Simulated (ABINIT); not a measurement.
## Single-point calculation of GaAs

GaAs (2 atoms in the cell), computed with Kohn-Sham DFT of a periodic cell, r2SCAN, JTH PAW PBE v2.0, no spin polarisation (ABINIT 10.8.3).

The structure derives from an entry of the Crystallography Open Database.

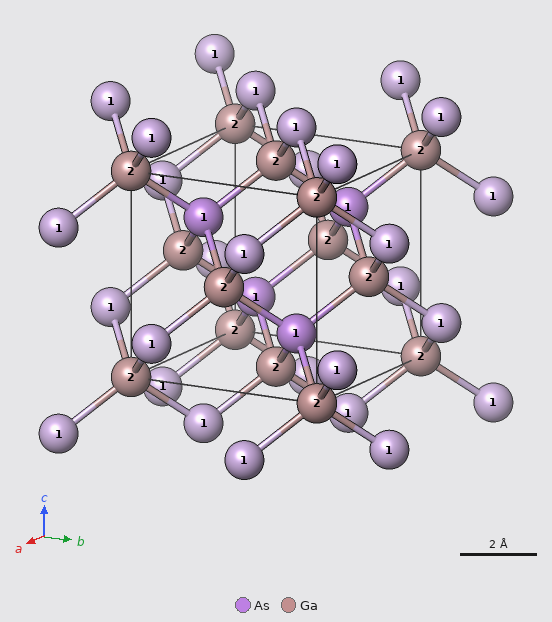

Fig. 1: The structure as given in the input (ball-and-stick view of the cell 4 times as large as that of the calculation, set on its symmetry axes, seen at an oblique angle; neighbours outside the cell are drawn fainter; atoms are numbered from 1 in the order of the input).

Key numbers:

| quantity | value |
| --- | --- |
| outcome | converged |
| space group (tolerance 0.01 Å) | F-43m (216) |
| electrons treated | 28 |
| free energy | −4859.9685 eV |
| Fermi energy | 4.686 eV |
| gap on the k-point mesh | 1.01 eV |
| pressure | 0.45 GPa |
| largest force (length of the vector) | under 0.001 eV/Å |
| hardware | 4 threads of Intel Xeon @ 2.90GHz (Ice Lake), 32 GiB of memory available, shared host |
| wall time | 23 s (CPU time 89 s) |
| peak memory | 0.48 GiB |

The input:
```
# Pseudopotentials
pp_dirpath "./"
pseudos "As.GGA_PBE-JTH.xml, Ga.GGA_PBE-JTH.xml"

# Structure
acell 3.9977696088 3.9977696088 3.9977696088 Angstrom
rprim
     0.0000000000     0.7071067812     0.7071067812
     0.7071067812     0.0000000000     0.7071067812
     0.7071067812     0.7071067812     0.0000000000
ntypat 2
znucl 33 31
natom 2
typat 1 2
xcart
     8.0129584431     8.0129584431     8.0129584431
     0.0000000000     0.0000000000     0.0000000000

# Plane-wave basis
ecut 544.227725 eV
pawecutdg 40.0

# k points
kptopt 1
ngkpt 8 8 8
nshiftk 1
shiftk 0.0 0.0 0.0

# Exchange and correlation
ixc -497498
usekden 1
pawxcdev 0

# Bands and occupations
nband 18
occopt 3
tsmear 0.05 eV

# SCF cycle
nstep 100
tolvrs 1.0e-7

# Output
iomode 3
prtwf 0
prteig 0
prtebands 0
enunit 1
prtden 1
prtvha 1
prtvclmb 1
prtpot 1
```

Run as:
```bash
mpirun --bind-to none -np 4 abinit run.abi > log 2>&1
```

Log:
```
.Version 10.8.3 of ABINIT
 Symmetries : space group F-4 3 m (#216); Bravais cF (face-center cubic)
================================================================================
 Values of the parameters that define the memory need of the present run
     intxc =       0    ionmov =       0      iscf =      17    lmnmax =      18
     lnmax =       6     mgfft =      32  mpssoang =       3    mqgrid =    3001
     natom =       2  nloc_mem =       2    nspden =       1   nspinor =       1
    nsppol =       1      nsym =      24    n1xccc =       1    ntypat =       2
    occopt =       3   xclevel =       2
       mpw =        1316          nfft =       32768          nkpt =          29
Pmy_natom=         1
 PAW method is used; the additional fine FFT grid is defined by:
   mgfftf=        45    nfftf =     91125
================================================================================
================================================================================

--------------------------------------------------------------------------------
------------- Echo of variables that govern the present computation ------------
--------------------------------------------------------------------------------
 -outvars: echo values of preprocessed input variables --------
            acell      7.5546896751E+00  7.5546896751E+00  7.5546896751E+00 Bohr
              amu      7.49215900E+01  6.97230000E+01
             ecut      2.00000000E+01 Hartree
           enunit           1
              ixc     -497498
         kptrlatt        8    0    0      0    8    0      0    0    8
          kptrlen      6.04375174E+01
            natom           2
            nband          18
            ngfft          32      32      32
          ngfftdg          45      45      45
             nkpt          29
            nstep         100
             nsym          24
           ntypat           2
           occopt           3
        pawecutdg      4.00000000E+01 Hartree
         pawxcdev           0
        prtebands           0
           prteig           0
          prtkden           1
           prtpot           1
         prtvclmb           1
           prtvha           1
            prtwf           0
            rprim      0.0000000000E+00  7.0710678120E-01  7.0710678120E-01
                       7.0710678120E-01  0.0000000000E+00  7.0710678120E-01
                       7.0710678120E-01  7.0710678120E-01  0.0000000000E+00
          spgroup         216
           tolvrs      1.00000000E-07
           tsmear      1.83746611E-03 Hartree
            typat      1  2
          usekden           1
           useylm           1
           xangst      4.2402749971E+00  4.2402749971E+00  4.2402749971E+00
                      -2.9619748803E-09 -2.9619748803E-09 -2.9619748803E-09
            xcart      8.0129584431E+00  8.0129584431E+00  8.0129584431E+00
                      -5.5973213156E-09 -5.5973213156E-09 -5.5973213156E-09
             xred      7.4999999948E-01  7.4999999948E-01  7.4999999948E-01
                      -5.2390025651E-10 -5.2390025651E-10 -5.2390025651E-10
            znucl       33.00000   31.00000

================================================================================

 chkinp: Checking input parameters for consistency.

================================================================================
== DATASET  1 ==================================================================

--- !DatasetInfo
iteration_state: {dtset: 1, }
dimensions: {natom: 2, nkpt: 29, mband: 18, nsppol: 1, nspinor: 1, nspden: 1, mpw: 1316, }
cutoff_energies: {ecut:  20.0, pawecutdg:  40.0, }
electrons: {nelect:   2.80000000E+01, charge:   0.00000000E+00, occopt:   3.00000000E+00, tsmear:   1.83746611E-03, }
meta: {optdriver: 0, ionmov: 0, optcell: 0, iscf: 17, paral_kgb: 0, }
...

 Real(R)+Recip(G) space primitive vectors, cartesian coordinates (Bohr,Bohr^-1):
 R(1)=  0.0000000  5.3419723  5.3419723  G(1)= -0.0935984  0.0935984  0.0935984
 R(2)=  5.3419723  0.0000000  5.3419723  G(2)=  0.0935984 -0.0935984  0.0935984
 R(3)=  5.3419723  5.3419723  0.0000000  G(3)=  0.0935984  0.0935984 -0.0935984
 Unit cell volume ucvol=  3.0488418E+02 bohr^3
 Angles (23,13,12)=  6.00000000E+01  6.00000000E+01  6.00000000E+01 degrees

 Coarse grid specifications (used for wave-functions):

 getcut: wavevector=  0.0000  0.0000  0.0000  ngfft=  32  32  32
         ecut(hartree)=     20.000   => boxcut(ratio)=   2.10404

 Fine grid specifications (used for densities):

 getcut: wavevector=  0.0000  0.0000  0.0000  ngfft=  45  45  45
         ecut(hartree)=     40.000   => boxcut(ratio)=   2.04570

--- Pseudopotential description ------------------------------------------------
- pspini: atom type   1  psp file is ./As.GGA_PBE-JTH.xml
 Pseudopotential format is: paw10
 basis_size (lnmax)=  6 (lmn_size= 18), orbitals=   0   0   1   1   2   2
 Spheres core radius: rc_sph= 2.10391912
 Shapefunction is BESSEL type: shapef(r,l)=aa(1,l)*jl(q(1,l)*r)+aa(2,l)*jl(q(2,l)*r)
 Radius for shape functions =  1.70360438
 Compensation charge density is not taken into account in XC energy/potential

- pspini: atom type   2  psp file is ./Ga.GGA_PBE-JTH.xml
 Pseudopotential format is: paw10
 basis_size (lnmax)=  6 (lmn_size= 18), orbitals=   0   0   1   1   2   2
 Spheres core radius: rc_sph= 2.10359248
 Shapefunction is BESSEL type: shapef(r,l)=aa(1,l)*jl(q(1,l)*r)+aa(2,l)*jl(q(2,l)*r)
 Radius for shape functions =  1.80829011
 Compensation charge density is not taken into account in XC energy/potential

   1.31748582E+03                                ecore*ucvol(ha*bohr**3)
--------------------------------------------------------------------------------

================================================================================

--- !BeginCycle
iteration_state: {dtset: 1, }
solver: {iscf: 17, nstep: 100, nline: 4, wfoptalg: 10, }
tolerances: {tolvrs: 1.00E-07, }
...

     iter   Etot(hartree)      deltaE(h)  residm     nres2
 ETOT  1  -177.55131457005    -1.776E+02 3.856E+01 1.734E+00
 ETOT  2  -178.60147784143    -1.050E+00 3.544E-02 1.409E+00
 ETOT  3  -178.60139738171     8.046E-05 7.961E-03 3.941E-01
 ETOT  4  -178.60051142680     8.860E-04 3.480E-04 1.630E-02
 ETOT  5  -178.60054846798    -3.704E-05 2.586E-04 3.685E-03
 ETOT  6  -178.60054492789     3.540E-06 1.750E-05 2.226E-04
 ETOT  7  -178.60054692123    -1.993E-06 6.503E-06 4.285E-05
 ETOT  8  -178.60054691689     4.341E-09 2.866E-07 2.252E-06
 ETOT  9  -178.60054690305     1.383E-08 2.157E-07 5.334E-07
 ETOT 10  -178.60054690370    -6.445E-10 1.011E-08 1.238E-08

 At SCF step   10       nres2   =  1.24E-08 < tolvrs=  1.00E-07 =>converged.

Result for kinetic energy density :

--------------------------------------------------------------------------------
 Total kinetic energy density [Ha/Bohr^3]
)     Maximum=    3.2182E-01  at reduced coord.    0.1111    0.9556    0.9556
)     Minimum=    1.1676E-03  at reduced coord.    0.2444    0.2444    0.2444
   Integrated=    8.8058E+00
--------------------------------------------------------------------------------

 Cartesian components of stress tensor (hartree/bohr^3)
  sigma(1 1)= -1.53380147E-05  sigma(3 2)=  0.00000000E+00
  sigma(2 2)= -1.53380147E-05  sigma(3 1)=  0.00000000E+00
  sigma(3 3)= -1.53380147E-05  sigma(2 1)=  0.00000000E+00

--- !ResultsGS
iteration_state: {dtset: 1, }
comment   : Summary of ground state results
lattice_vectors:
- [  0.0000000,   5.3419723,   5.3419723, ]
- [  5.3419723,   0.0000000,   5.3419723, ]
- [  5.3419723,   5.3419723,   0.0000000, ]
lattice_lengths: [   7.55469,    7.55469,    7.55469, ]
lattice_angles: [ 60.000,  60.000,  60.000, ] # degrees, (23, 13, 12)
lattice_volume:   3.0488418E+02
convergence: {deltae: -6.445E-10, res2:  1.238E-08, residm:  1.011E-08, diffor: null, }
etotal    :  -1.78600547E+02
entropy   :   0.00000000E+00
fermie    :   1.72207675E-01
cartesian_stress_tensor: # hartree/bohr^3
- [ -1.53380147E-05,   0.00000000E+00,   0.00000000E+00, ]
- [  0.00000000E+00,  -1.53380147E-05,   0.00000000E+00, ]
- [  0.00000000E+00,   0.00000000E+00,  -1.53380147E-05, ]
pressure_GPa:   4.5126E-01
xred      :
- [  7.5000E-01,   7.5000E-01,   7.5000E-01, As]
- [ -5.2390E-10,  -5.2390E-10,  -5.2390E-10, Ga]
cartesian_forces: # hartree/bohr
- [ -2.01621804E-28,  -1.87746260E-45,   2.01621804E-28, ]
- [  2.01621804E-28,   1.87746260E-45,  -2.01621804E-28, ]
force_length_stats: {min:   2.85136289E-28, max:   2.85136289E-28, mean:   2.85136289E-28, }
...

 Integrated electronic density in atomic spheres:
 ------------------------------------------------
 Atom  Sphere_radius  Integrated_density
    1        2.10392         12.71486432
    2        2.10359         11.07771830

================================================================================

 ----iterations are completed or convergence reached----

 Mean square residual over all n,k,spin=   47.516E-12; max=  10.113E-09
 reduced coordinates (array xred) for    2 atoms
       0.749999999476      0.749999999476      0.749999999476
      -0.000000000524     -0.000000000524     -0.000000000524
 rms dE/dt=  1.2437E-27; max dE/dt=  2.1541E-27; dE/dt below (all hartree)
    1       0.000000000000      0.000000000000      0.000000000000
    2       0.000000000000      0.000000000000     -0.000000000000

 cartesian coordinates (angstrom) at end:
    1      4.24027499712465     4.24027499712465     4.24027499712465
    2     -0.00000000296197    -0.00000000296197    -0.00000000296197

 cartesian forces (hartree/bohr) at end:
    1     -0.00000000000000    -0.00000000000000     0.00000000000000
    2      0.00000000000000     0.00000000000000    -0.00000000000000
 frms,max,avg= 1.6462351E-28 2.0162180E-28   0.000E+00  0.000E+00  0.000E+00 h/b

 cartesian forces (eV/Angstrom) at end:
    1     -0.00000000000000    -0.00000000000000     0.00000000000000
    2      0.00000000000000     0.00000000000000    -0.00000000000000
 frms,max,avg= 8.4652814E-27 1.0367810E-26   0.000E+00  0.000E+00  0.000E+00 e/A
 length scales=  7.554689675109  7.554689675109  7.554689675109 bohr
              =  3.997769608800  3.997769608800  3.997769608800 angstroms
 Fermi (or HOMO) energy (eV) =   4.68601   Average Vxc (eV)=  -9.56070
 Eigenvalues (   eV  ) for nkpt=  29  k points:
 kpt#   1, nband= 18, wtk=  0.00195, kpt=  0.0000  0.0000  0.0000 (reduced coord)
 -31.78294  -31.78294  -31.78294  -31.77314  -31.77314  -11.04852  -11.04852  -11.04852
 -10.95505  -10.95505   -9.05308    4.15436    4.15436    4.15436    5.16026    8.20202
   8.20202    8.20202
 prteigrs : prtvol=0 or 1, do not print more k-points.

--- !EnergyTerms
iteration_state     : {dtset: 1, }
comment             : Components of total free energy in Hartree
kinetic             :  8.80577713209942E+00
hartree             :  6.18657591341593E+01
xc                  : -3.58000787336414E+00
Ewald energy        : -9.91764168196967E+01
psp_core            :  4.32126657366437E+00
local_psp           : -1.63203885440460E+02
PAW spherical_terms :  1.23669653548824E+01
internal            : -1.78600541938716E+02
'-kT*entropy'       : -1.22551887946017E-08
total_energy        : -1.78600541950971E+02
total_energy_eV     : -4.85996833076940E+03
...

--- !EnergyTermsDC
iteration_state     : {dtset: 1, }
comment             : '"Double-counting" decomposition of free energy'
band_energy         : -1.61048941485119E+01
Ewald energy        : -9.91764168196967E+01
psp_core            :  4.32126657366437E+00
xc_dc               : -6.06336010443402E+01
PAW spherical_terms : -7.00690145255975E+00
internal            : -1.78600546891444E+02
'-kT*entropy'       : -1.22551887946017E-08
total_energy_dc     : -1.78600546903699E+02
total_energy_dc_eV  : -4.85996846554001E+03
...

--- !EnergyTermsWithPAWCore
iteration_state     : {dtset: 1, }
comment             : 'Components of total free energy, including PAW core contributions'
Total energy        : -4.20563188333723E+03
Total energy DC     : -4.20563188828995E+03
Total energy (eV)   : -1.14441073585902E+05
Total energy DC (eV): -1.14441073720672E+05
...

 Cartesian components of stress tensor (hartree/bohr^3)
  sigma(1 1)= -1.53380147E-05  sigma(3 2)=  0.00000000E+00
  sigma(2 2)= -1.53380147E-05  sigma(3 1)=  0.00000000E+00
  sigma(3 3)= -1.53380147E-05  sigma(2 1)=  0.00000000E+00

-Cartesian components of stress tensor (GPa)         [Pressure=  4.5126E-01 GPa]
- sigma(1 1)= -4.51259972E-01  sigma(3 2)=  0.00000000E+00
- sigma(2 2)= -4.51259972E-01  sigma(3 1)=  0.00000000E+00
- sigma(3 3)= -4.51259972E-01  sigma(2 1)=  0.00000000E+00

== END DATASET(S) ==============================================================
================================================================================

 -outvars: echo values of variables after computation  --------
            acell      7.5546896751E+00  7.5546896751E+00  7.5546896751E+00 Bohr
           etotal     -1.7860054690E+02
            fcart     -2.0162180351E-28 -1.8774625966E-45  2.0162180351E-28
                       2.0162180351E-28  1.8774625966E-45 -2.0162180351E-28
            rprim      0.0000000000E+00  7.0710678120E-01  7.0710678120E-01
                       7.0710678120E-01  0.0000000000E+00  7.0710678120E-01
                       7.0710678120E-01  7.0710678120E-01  0.0000000000E+00
           strten     -1.5338014708E-05 -1.5338014708E-05 -1.5338014708E-05
                       0.0000000000E+00  0.0000000000E+00  0.0000000000E+00
           xangst      4.2402749971E+00  4.2402749971E+00  4.2402749971E+00
                      -2.9619748803E-09 -2.9619748803E-09 -2.9619748803E-09
             xred      7.4999999948E-01  7.4999999948E-01  7.4999999948E-01
                      -5.2390025651E-10 -5.2390025651E-10 -5.2390025651E-10
 Calculation completed.
```
